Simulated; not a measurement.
Nudged elastic band of Sn₃O₈ (part 4 of 4)

Sn₃O₈ (defect cell, 11 atoms in the cell); DFT with PBE, PAW plane waves, no spin polarisation; cutoff 420 eV, 3×3×2 k-mesh, Fermi–Dirac smearing of 0.05 eV. The structure derives from an entry of the Crystallography Open Database. The run did not end well.

Geometry of the input (Å; fractional positions):
```
4.7083  0.0000  0.0000
0.0000  4.7083  0.0000
0.0000  0.0000  6.3331
Sn -0.0022  0.0094  -0.0038
O  0.3162  0.3076  0.0034
O  0.1949  0.7986  0.2497
O  0.6964  0.6956  0.0010
O  0.8015  0.1916  0.2479
Sn 0.0011  -0.0020  0.5026
Sn 0.5021  0.4995  0.7480
O  0.3027  0.3033  0.4988
O  0.1931  0.7908  0.7464
O  0.6916  0.6951  0.5001
O  0.8104  0.1932  0.7473
```

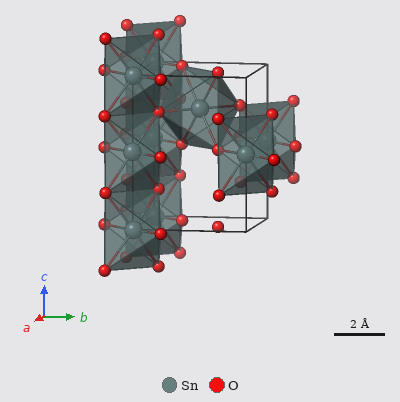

Figure 1. The input geometry (polyhedral view of the cell of the calculation, seen slightly off an axis; polyhedra are completed across the faces of the cell).

### What the run reported

```json
{"quantity": "outcome", "value": "not converged"}
{"quantity": "highest image above the start (band not converged)", "value": "0.728 eV"}
{"quantity": "highest image above the end", "value": "−0.635 eV"}
{"quantity": "hardware", "value": "4 threads of Arm Neoverse V2, 24 GiB of memory available, shared host"}
{"quantity": "wall time", "value": "11 min (CPU time 31 min)"}
{"quantity": "peak memory", "value": "0.83 GiB"}
```

### Diagnosis

The run did not converge: “NEB band did not converge after 40 iterations: max|band force component| = 1.02e0 eV/Å (threshold 5.0e-2); raise `neb.max_iterations` in a new run, which can start from the last band evaluated (`neb.initial_path`, with `crystal.atoms` and `neb.final_atoms` set to its first and last images), add images, or start from endpoints closer to local minima …” Its last values aren't those of a finished run.
